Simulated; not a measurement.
## Nudged elastic band, with input and output: Al$_{27}$H (part 1 of 2)

The run: nudged elastic band of Al$_{27}$H (defect cell, 28 atoms in the cell). Method and program: DFT PBE, scalar-relativistic, plane waves, PAW, no spin polarisation.

The structure derives from a Materials Project entry. It belongs to a series of runs on one base structure; here: climbing-image band for the jump of H by 2.86 A.

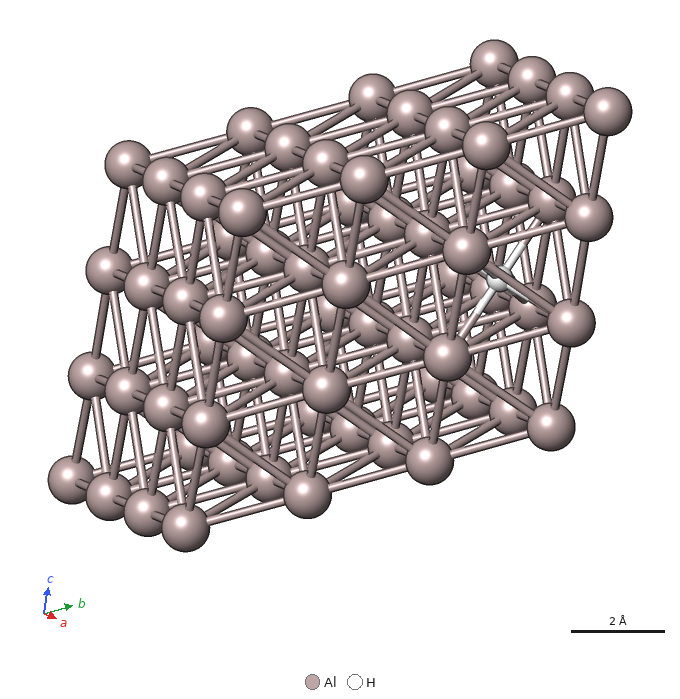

**Figure 1.** The starting structure (ball-and-stick view of the cell of the calculation, seen slightly off an axis).

### Key numbers

```json
{"quantity": "outcome", "value": "converged"}
{"quantity": "highest image above the start", "value": "0.269 eV"}
{"quantity": "highest image above the end", "value": "0.269 eV"}
{"quantity": "electrons treated", "value": "82"}
{"quantity": "hardware", "value": "4 threads of AMD EPYC (Zen 3), 16 GiB of memory available, shared host"}
{"quantity": "wall time", "value": "3.7 min (CPU time 9.8 min)"}
{"quantity": "peak memory", "value": "2.5 GiB"}
```

The order of the saddle point was not checked.

### The input
```yaml
crystal:
  lattice:
    - [6.0624313821, 0.0, -6.0624313821]
    - [0.0, 6.0624313821, -6.0624313821]
    - [6.0624313821, 6.0624313821, 0.0]
  atoms:
    - { symbol: Al, position: [0.6672276019, 0.6672429177, -0.0016875597] }
    - { symbol: Al, position: [0.6672203991, 0.6672324377, 0.3338580875] }
    - { symbol: Al, position: [0.6641346535, 0.6641174346, 0.6692133021] }
    - { symbol: Al, position: [0.66750828, 0.3333274116, 1.0000089262] }
    - { symbol: Al, position: [0.6672352221, 0.331648383, 0.3338855734] }
    - { symbol: Al, position: [0.6675093036, 0.3333450501, 0.6658097399] }
    - { symbol: Al, position: [0.667521153, -0.0008317376, -3.0449e-06] }
    - { symbol: Al, position: [0.664123441, 0.0025330303, 0.3307992646] }
    - { symbol: Al, position: [0.6640871563, 0.0025702256, 0.6692512255] }
    - { symbol: Al, position: [0.3333332301, 0.6675267486, 0.9999864261] }
    - { symbol: Al, position: [0.3316931864, 0.6672308093, 0.333862493] }
    - { symbol: Al, position: [0.3333361477, 0.6675291807, 0.665806525] }
    - { symbol: Al, position: [0.3333333333, 0.3333333333, 0.0] }
    - { symbol: Al, position: [0.3333544362, 0.3333345817, 0.3341654251] }
    - { symbol: Al, position: [0.3333417519, 0.3333451344, 0.6658076755] }
    - { symbol: Al, position: [0.3333042862, -0.0008346898, 1.20562e-05] }
    - { symbol: Al, position: [0.3333198427, -0.0008422385, 0.3341790136] }
    - { symbol: Al, position: [0.3349731912, -0.0005199997, 0.6661030147] }
    - { symbol: Al, position: [-0.0008417548, 0.6675278974, -1.30429e-05] }
    - { symbol: Al, position: [0.0025807957, 0.664075462, 0.3307581804] }
    - { symbol: Al, position: [0.002559165, 0.6640905045, 0.6692411743] }
    - { symbol: Al, position: [-0.0008436765, 0.333312025, 2.4493e-05] }
    - { symbol: Al, position: [-0.0008511496, 0.3333190658, 0.334167743] }
    - { symbol: Al, position: [-0.0005582431, 0.3350383616, 0.6660879297] }
    - { symbol: Al, position: [-0.0005623424, -0.0005430536, 0.0016718764] }
    - { symbol: Al, position: [0.002494761, 0.002486188, 0.3308458204] }
    - { symbol: Al, position: [-0.0005516232, -0.0005265349, 0.6661030084] }
    - { symbol: H, position: [0.8331959202, 0.8332632304, 0.5000961216] }
basis:
  ecutwfc: 420
  xc_grid: 2
kpoints:
  mp_grid: { grid: [3, 3, 3], shift: [0.0, 0.0, 0.0] }
hamiltonian:
  xc: pbe
scf:
  occupations: { method: gaussian, width: 0.1 }
output:
  forces: true
neb:
  images: 5
  f_tol: 0.05
  max_iterations: 70
  order_check: false
  final_atoms:
    - { symbol: Al, position: [0.6692512255, 0.6640913926, 0.0025702256] }
    - { symbol: Al, position: [0.6658076755, 0.6675054381, 0.3333451344] }
    - { symbol: Al, position: [0.6692411743, 0.6641091562, 0.6640905045] }
    - { symbol: Al, position: [0.6661030084, 0.3349751497, 0.9994734651] }
    - { symbol: Al, position: [0.6658097399, 0.3333359064, 0.3333450501] }
    - { symbol: Al, position: [0.665806525, 0.3333281465, 0.6675291807] }
    - { symbol: Al, position: [0.6661030147, -0.0005562062, -0.0005199997] }
    - { symbol: Al, position: [0.6660879297, -0.0005680481, 0.3350383616] }
    - { symbol: Al, position: [0.6692133021, 0.0025346097, 0.6641174346] }
    - { symbol: Al, position: [0.3308458204, 0.6641732305, 1.002486188] }
    - { symbol: Al, position: [0.3338855734, 0.6672308215, 0.331648383] }
    - { symbol: Al, position: [0.333862493, 0.6672135114, 0.6672308093] }
    - { symbol: Al, position: [0.3341790136, 0.3333433822, -0.0008422385] }
    - { symbol: Al, position: [0.334167743, 0.3333643409, 0.3333190658] }
    - { symbol: Al, position: [0.3338580875, 0.3316890757, 0.6672324377] }
    - { symbol: Al, position: [0.3307992646, 0.0025442642, 0.0025330303] }
    - { symbol: Al, position: [0.3341654251, -0.000854443, 0.3333345817] }
    - { symbol: Al, position: [0.3307581804, 0.0025855618, 0.664075462] }
    - { symbol: Al, position: [1.20562e-05, 0.6675183475, -0.0008346898] }
    - { symbol: Al, position: [2.4493e-05, 0.6675071585, 0.333312025] }
    - { symbol: Al, position: [-0.0016875597, 0.6672170402, 0.6672429177] }
    - { symbol: Al, position: [-3.0449e-06, 0.3333136295, -0.0008317376] }
    - { symbol: Al, position: [0.0, 0.3333333333, 0.3333333333] }
    - { symbol: Al, position: [-1.30429e-05, 0.3333269002, 0.6675278974] }
    - { symbol: Al, position: [0.0016718764, -0.0005664804, -0.0005430536] }
    - { symbol: Al, position: [8.9262e-06, -0.0008446178, 0.3333274116] }
    - { symbol: Al, position: [-1.35739e-05, -0.0008464049, 0.6675267486] }
    - { symbol: H, position: [0.5000961216, 0.8334447278, 0.8332632304] }
```

Launch command:
```bash
dft run input.yaml --threads 4 --pin off --max-ram 8192MiB --backend cpu --events-out ev --progress --plain --runs-dir out
```

### Output
```
Warning: neb: disabling space-group detection — the band's intermediate images generally break the endpoint symmetry, so no spatial operation reduces the k-mesh or symmetrises the density, except that a semilocal band can use its path's symmetry ahead of convergence; time reversal is kept, so that k and −k are solved as one point where they differ and the mesh holds both, and exact exchange and, on two spinor components, a DFT+U term hold to it where the run has them: on two components no moment then forms, and a state that bears one, which a typed moment (crystal.atoms[].spin; refused beside efield: under a hybrid functional) reaches, can lie lower, under hf by electronvolts; crystal.symmetry.detect: false (a key that needs symmetry detection or time reversal refuses this as the deck is read) with time_reversal: false beside it drops time reversal too
Engine: dft, x86_64-unknown-linux-gnu
Pseudopotentials: kind: paw
Pseudopotential: Al, paw, valence charge 3, recommended cutoff 420 eV (normal), Al.paw
Pseudopotential: H, paw, valence charge 1, recommended cutoff 420 eV (normal), H.paw
Functional definition: PBE
  parameter kappa = 0.804
  parameter beta = 0.06672455060314922
  exchange = pbe_x(kappa = kappa, mu = beta*pi^2/3)
  correlation = pbe_c(beta = beta)
parallel-image band execution: 3 concurrent image workers
NEB image 0
Crystal: 28 atoms, lattice volume = 445.626 Å³
Basis set: ecut = 420 eV, 8657 PW (Γ), exchange–correlation on 120×120×120 points (8 copies of the dense FFT grid, shifted against one another)
Bands: 69, of which v1, the nominal top of the filled ones, is band 41 counted from 1 (40 counted from 0)
Symmetry: 1 space group operations
k-points: 14 of 27 (time reversal used)
Non-local potential: Al, projectors of the file, l = 0: 2, l = 1: 2, l = 2: 1
Non-local potential: H, projectors of the file, l = 0: 2, l = 1: 1
PAW form: soft (Blöchl's): semilocal exchange-correlation on the pseudo side does not see the compensation charge
PAW one-centre angular grid: Al, 110 points (default); XC on 64 Gauss nodes
PAW one-centre angular grid: H, 110 points (default); XC on 64 Gauss nodes
Initial density: superposition of atomic densities (neutral atoms: chi_scale 0, normalization atom), corrected by the library's trained network
Initial wavefunctions: pseudopotential atomic-orbital guess
Functional: x = pbe(κ = 0.804, μ = 0.2195149727645171), c = pbe(β = 0.06672455060314922)
SCF iter   1: F=—  HF=-14526.948223 eV  |F-HF|=—  |Δ(HF+E_count)|=         —  Δρ=1.61e-3  dr2=5.35e-2  ethr=1.77e-3  ⟨swp⟩=6.5  Hψ=4362  notcnv=0  defer=23
preconditioner: auto → Kerker (q_TF=auto, 2.058 Å⁻¹)  [metal: Δε(μ)=0.026 eV  Ē_g=6.848 eV  σ=0.100 eV  W_gap=0.14  n_scr=58 (ndim 8)  ℏωp=15.9 eV  f_vac=0.000  D(μ)=16.42/eV (n_scr^D=136)]
SCF iter   2: F=—  HF=-14526.944055 eV  |F-HF|=—  |Δ(HF+E_count)|=   4.17e-3  Δρ=8.66e-4  dr2=1.31e-2  ethr=6.52e-5  ⟨swp⟩=1.0  Hψ=1120  notcnv=0  defer=27
SCF iter   3: F=—  HF=-14526.942352 eV  |F-HF|=—  |Δ(HF+E_count)|=   1.70e-3  Δρ=1.33e-4  dr2=1.05e-4  ethr=1.60e-5  ⟨swp⟩=2.0  Hψ=970  notcnv=0  defer=27
SCF iter   4: F=—  HF=-14526.942333 eV  |F-HF|=—  |Δ(HF+E_count)|=   1.90e-5  Δρ=2.02e-5  dr2=2.83e-6  ethr=1.29e-7  ⟨swp⟩=2.0  Hψ=1119  notcnv=0  defer=27
SCF iter   5: F=—  HF=-14526.942955 eV  |F-HF|=—  |Δ(HF+E_count)|=   6.21e-4  Δρ=3.98e-6  dr2=1.18e-7  ethr=3.45e-9  ⟨swp⟩=2.0  Hψ=1244  notcnv=0  defer=27
SCF iter   6: F=-14526.942955 eV  HF=-14526.942955 eV  |F-HF|=6.51e-10  |Δ(HF+E_count)|=   1.63e-8  Δρ=5.72e-7  dr2=1.71e-9  ethr=1.22e-10  ⟨swp⟩=3.4  Hψ=2211  notcnv=0
SCF 1 converged in 6 iterations: F = -14526.942955 eV  dr2 = 1.71e-9
  greatest PAW one-centre occupation: 0.454 electrons in one spin orbital (limit 2), on the Al atom at site 12 (counted from 0), in its partial waves of l = 0
NSCF: frozen V_eff on 14 k-points
NEB image 6
SCF iter   1: F=—  HF=-14526.948187 eV  |F-HF|=—  |Δ(HF+E_count)|=         —  Δρ=1.61e-3  dr2=5.35e-2  ethr=1.77e-3  ⟨swp⟩=6.5  Hψ=4362  notcnv=0  defer=24
SCF iter   2: F=—  HF=-14526.944053 eV  |F-HF|=—  |Δ(HF+E_count)|=   4.13e-3  Δρ=8.66e-4  dr2=1.31e-2  ethr=6.53e-5  ⟨swp⟩=1.0  Hψ=1120  notcnv=0  defer=27
SCF iter   3: F=—  HF=-14526.942349 eV  |F-HF|=—  |Δ(HF+E_count)|=   1.70e-3  Δρ=1.33e-4  dr2=1.05e-4  ethr=1.60e-5  ⟨swp⟩=2.0  Hψ=970  notcnv=0  defer=27
SCF iter   4: F=—  HF=-14526.942332 eV  |F-HF|=—  |Δ(HF+E_count)|=   1.76e-5  Δρ=2.00e-5  dr2=2.68e-6  ethr=1.28e-7  ⟨swp⟩=2.0  Hψ=1119  notcnv=0  defer=27
SCF iter   5: F=—  HF=-14526.942955 eV  |F-HF|=—  |Δ(HF+E_count)|=   6.23e-4  Δρ=3.95e-6  dr2=1.15e-7  ethr=3.27e-9  ⟨swp⟩=2.1  Hψ=1263  notcnv=0  defer=27
SCF iter   6: F=-14526.942955 eV  HF=-14526.942955 eV  |F-HF|=6.93e-10  |Δ(HF+E_count)|=   1.59e-8  Δρ=5.65e-7  dr2=1.71e-9  ethr=1.22e-10  ⟨swp⟩=3.4  Hψ=2210  notcnv=0
SCF 2 converged in 6 iterations: F = -14526.942955 eV  dr2 = 1.71e-9
[... from here on the iterations of each SCF are left out, up to the last one ...]
NSCF: frozen V_eff on 14 k-points
NEB end point (image 0): max|allowed force component| = 3.093e-3 eV/Å (the criterion of neb.relax_end_points is 1.000e-2)
NEB end point (image 6): max|allowed force component| = 3.093e-3 eV/Å (the criterion of neb.relax_end_points is 1.000e-2)
NEB image 1
preconditioner: auto → Kerker (q_TF=auto, 2.058 Å⁻¹)  [metal: Δε(μ)=0.008 eV  Ē_g=6.854 eV  σ=0.100 eV  W_gap=0.04  n_scr=58 (ndim 8)  ℏωp=15.9 eV  f_vac=0.000  D(μ)=16.40/eV (n_scr^D=136)]
SCF 3 converged in 6 iterations: F = -14526.850870 eV  dr2 = 3.25e-9
NEB image 2
preconditioner: auto → Kerker (q_TF=auto, 2.058 Å⁻¹)  [metal: Δε(μ)=0.002 eV  Ē_g=6.870 eV  σ=0.100 eV  W_gap=0.01  n_scr=58 (ndim 8)  ℏωp=15.9 eV  f_vac=0.000  D(μ)=16.50/eV (n_scr^D=136)]
SCF 4 converged in 6 iterations: F = -14526.356280 eV  dr2 = 3.36e-9
NEB image 3
preconditioner: auto → Kerker (q_TF=auto, 2.058 Å⁻¹)  [metal: Δε(μ)=0.001 eV  Ē_g=6.876 eV  σ=0.100 eV  W_gap=0.00  n_scr=58 (ndim 8)  ℏωp=15.9 eV  f_vac=0.000  D(μ)=16.73/eV (n_scr^D=136)]
SCF 5 converged in 6 iterations: F = -14525.935066 eV  dr2 = 3.06e-9
NEB image 4
SCF 6 converged in 6 iterations: F = -14526.356464 eV  dr2 = 3.43e-9
NEB image 5
SCF 7 converged in 6 iterations: F = -14526.850912 eV  dr2 = 3.28e-9
NEB iter   1: max|band force component| = 2.473e0 eV/Å  barrier→ = 1.0079 eV  barrier← = 1.0079 eV  Δτ_max = 0.1028 Å  (42 SCF iters)
NEB image 1
Initial density: handed on by an earlier stage of this run
Initial wavefunctions: those handed on with the density
preconditioner: auto → Kerker (q_TF=auto, 2.058 Å⁻¹)  [metal: Δε(μ)=0.028 eV  Ē_g=6.846 eV  σ=0.100 eV  W_gap=0.16  n_scr=58 (ndim 8)  ℏωp=15.9 eV  f_vac=0.000  D(μ)=15.52/eV (n_scr^D=112)]
SCF 8 converged in 5 iterations: F = -14526.893995 eV  dr2 = 3.20e-8
NEB image 2
preconditioner: auto → Kerker (q_TF=auto, 2.058 Å⁻¹)  [metal: Δε(μ)=0.032 eV  Ē_g=6.850 eV  σ=0.100 eV  W_gap=0.18  n_scr=58 (ndim 8)  ℏωp=15.9 eV  f_vac=0.000  D(μ)=15.17/eV (n_scr^D=112)]
SCF 9 converged in 6 iterations: F = -14526.673719 eV  dr2 = 2.41e-9
NEB image 3
preconditioner: auto → Kerker (q_TF=auto, 2.058 Å⁻¹)  [metal: Δε(μ)=0.036 eV  Ē_g=6.852 eV  σ=0.100 eV  W_gap=0.20  n_scr=58 (ndim 8)  ℏωp=15.9 eV  f_vac=0.000  D(μ)=15.35/eV (n_scr^D=112)]
SCF 10 converged in 6 iterations: F = -14526.477784 eV  dr2 = 4.75e-9
NEB image 4
SCF 11 converged in 6 iterations: F = -14526.673846 eV  dr2 = 2.34e-9
NEB image 5
SCF 12 converged in 5 iterations: F = -14526.894053 eV  dr2 = 3.11e-8
NEB iter   2: max|band force component| = 1.063e0 eV/Å  barrier→ = 0.4652 eV  barrier← = 0.4652 eV  Δτ_max = 0.0902 Å  (28 SCF iters)
NEB image 1
preconditioner: auto → Kerker (q_TF=auto, 2.058 Å⁻¹)  [metal: Δε(μ)=0.029 eV  Ē_g=6.845 eV  σ=0.100 eV  W_gap=0.16  n_scr=58 (ndim 8)  ℏωp=15.9 eV  f_vac=0.000  D(μ)=15.63/eV (n_scr^D=112)]
SCF 13 converged in 5 iterations: F = -14526.900175 eV  dr2 = 1.76e-9
NEB image 2
preconditioner: auto → Kerker (q_TF=auto, 2.058 Å⁻¹)  [metal: Δε(μ)=0.024 eV  Ē_g=6.846 eV  σ=0.100 eV  W_gap=0.13  n_scr=58 (ndim 8)  ℏωp=15.9 eV  f_vac=0.000  D(μ)=15.25/eV (n_scr^D=112)]
SCF 14 converged in 5 iterations: F = -14526.761847 eV  dr2 = 2.68e-8
NEB image 3
preconditioner: auto → Kerker (q_TF=auto, 2.058 Å⁻¹)  [metal: Δε(μ)=0.007 eV  Ē_g=6.846 eV  σ=0.100 eV  W_gap=0.04  n_scr=58 (ndim 8)  ℏωp=15.9 eV  f_vac=0.000  D(μ)=15.51/eV (n_scr^D=112)]
SCF 15 converged in 6 iterations: F = -14526.653837 eV  dr2 = 1.67e-9
NEB image 4
SCF 16 converged in 5 iterations: F = -14526.761954 eV  dr2 = 2.68e-8
NEB image 5
SCF 17 converged in 5 iterations: F = -14526.900234 eV  dr2 = 1.75e-9
NEB iter   3: max|band force component| = 2.710e-1 eV/Å  barrier→ = 0.2891 eV  barrier← = 0.2891 eV  CI = image 3  Δτ_max = 0.0360 Å  (26 SCF iters)
NEB image 1
preconditioner: auto → Kerker (q_TF=auto, 2.058 Å⁻¹)  [metal: Δε(μ)=0.028 eV  Ē_g=6.845 eV  σ=0.100 eV  W_gap=0.16  n_scr=58 (ndim 8)  ℏωp=15.9 eV  f_vac=0.000  D(μ)=15.73/eV (n_scr^D=112)]
SCF 18 converged in 4 iterations: F = -14526.900064 eV  dr2 = 7.02e-9
NEB image 2
preconditioner: auto → Kerker (q_TF=auto, 2.058 Å⁻¹)  [metal: Δε(μ)=0.028 eV  Ē_g=6.845 eV  σ=0.100 eV  W_gap=0.16  n_scr=58 (ndim 8)  ℏωp=15.9 eV  f_vac=0.000  D(μ)=15.54/eV (n_scr^D=112)]
SCF 19 converged in 5 iterations: F = -14526.771570 eV  dr2 = 3.59e-9
NEB image 3
preconditioner: auto → Kerker (q_TF=auto, 2.058 Å⁻¹)  [metal: Δε(μ)=0.013 eV  Ē_g=6.845 eV  σ=0.100 eV  W_gap=0.07  n_scr=58 (ndim 8)  ℏωp=15.9 eV  f_vac=0.000  D(μ)=15.91/eV (n_scr^D=136)]
SCF 20 converged in 5 iterations: F = -14526.673947 eV  dr2 = 5.77e-9
NEB image 4
SCF 21 converged in 5 iterations: F = -14526.771613 eV  dr2 = 3.75e-9
  greatest PAW one-centre occupation: 0.451 electrons in one spin orbital (limit 2), on the Al atom at site 0 (counted from 0), in its partial waves of l = 0
NEB image 5
iter 1 solved again at ethr=3.05e-7 eV; its pass at ethr=3.10e-3 eV (dr2=2.50e-4 eV) is discarded
SCF iter   1: F=—  HF=-14526.899595 eV  |F-HF|=—  |Δ(HF+E_count)|=         —  Δρ=2.31e-4  dr2=2.85e-4  ethr=3.05e-7  ⟨swp⟩=2.6  Hψ=3997  notcnv=0
SCF iter   2: F=—  HF=-14526.899565 eV  |F-HF|=—  |Δ(HF+E_count)|=   2.96e-5  Δρ=1.38e-4  dr2=9.69e-5  ethr=3.05e-7  ⟨swp⟩=1.0  Hψ=966  notcnv=0
SCF iter   3: F=—  HF=-14526.900106 eV  |F-HF|=—  |Δ(HF+E_count)|=   5.41e-4  Δρ=1.19e-5  dr2=6.31e-7  ethr=1.18e-7  ⟨swp⟩=1.9  Hψ=1504  notcnv=0
SCF iter   4: F=-14526.900106 eV  HF=-14526.900106 eV  |F-HF|=3.18e-9  |Δ(HF+E_count)|=   1.07e-7  Δρ=1.19e-6  dr2=7.04e-9  ethr=1.22e-10  ⟨swp⟩=4.5  Hψ=2524  notcnv=0
SCF 22 converged in 4 iterations: F = -14526.900106 eV  dr2 = 7.04e-9
NEB image 1
NSCF: frozen V_eff on 14 k-points
NEB image 2
NSCF: frozen V_eff on 14 k-points
NEB image 4
NSCF: frozen V_eff on 14 k-points
NEB image 5
NSCF: frozen V_eff on 14 k-points
NEB image 3
NSCF: frozen V_eff on 14 k-points
the search or the solves at the SCF's close seem to have found levels that the self-consistency loop had missed (the run counts 2). By its estimate they hold under 1e-12 electrons; where the run keeps them, the occupations were computed again with them
NEB iter   4: max|band force component| = 3.143e-2 eV/Å  barrier→ = 0.2690 eV  barrier← = 0.2690 eV  CI = image 3  Δτ_max = 0.0000 Å  (23 SCF iters)
```

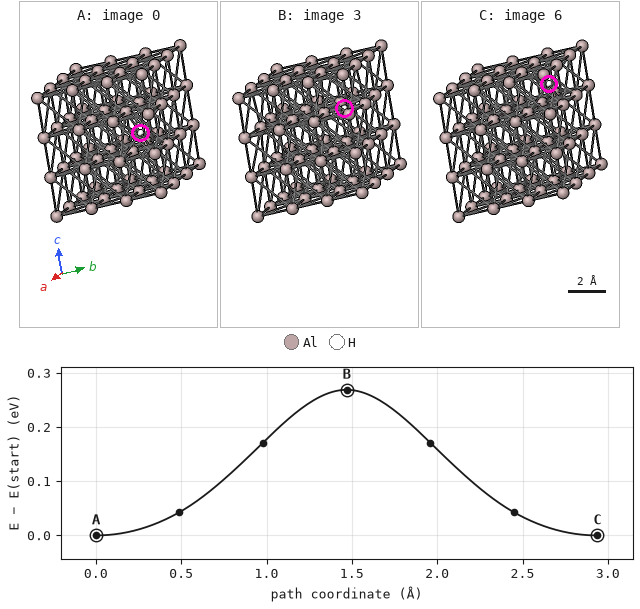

**Figure 2.** Images of the last band (counted from 0; ball-and-stick, reduced simulation cell, seen slightly off an axis), with the moving atom and its periodic copies ringed, above the energy along the path; the line is a cubic interpolation that uses the forces. The highest image is number 3, 0.269 eV above the start and 0.269 eV above the end (the climbing image); start and end have the same energy. The path is 2.94 Å long, and H28 moves most (2.86 Å). The band converged in 4 iterations.

```
SCF converged after 5 iterations
Free energy (F): -14526.673947 eV
Harris-Foulkes:  -14526.673947 eV  (|F-HF|=3.25e-9)
Internal energy: -14526.594251 eV  (E = F + TS)
E sigma→0 (E₀):  -14526.634099 eV
Entropy (-TS):   -0.079696 eV (-2.846 meV/atom)
Fermi energy:    7.931482 eV
--- Per-component energies (eV) ---
  E_band       = 287.733250
  E_kinetic    = 633.998371
  E_local      = 253.763250  (includes V_loc(G=0)·N_el)
  E_nonlocal   = 281.146237
  E_hartree    = 7.338648
  E_xc         = -1083.616913
  E_vxc        = -795.906870  (∫ρ·V_xc dr)
  E_paw        = -12619.157257  (= ΣΔE_a)
  E_vpaw       = -99.943772  (= ΣTr[D̂ρ^β])
  E_aug_tail   = -0.001306  (compensation charges beyond the density's cutoff)
  E_ewald      = -2000.065281
  E_smearing   = -0.079696  (= −TS)
  E_closure    = 0.000000  (closes the sum)
  Σ components = -14526.673947   (vs F -14526.673947, Δ=0.00e0)
```
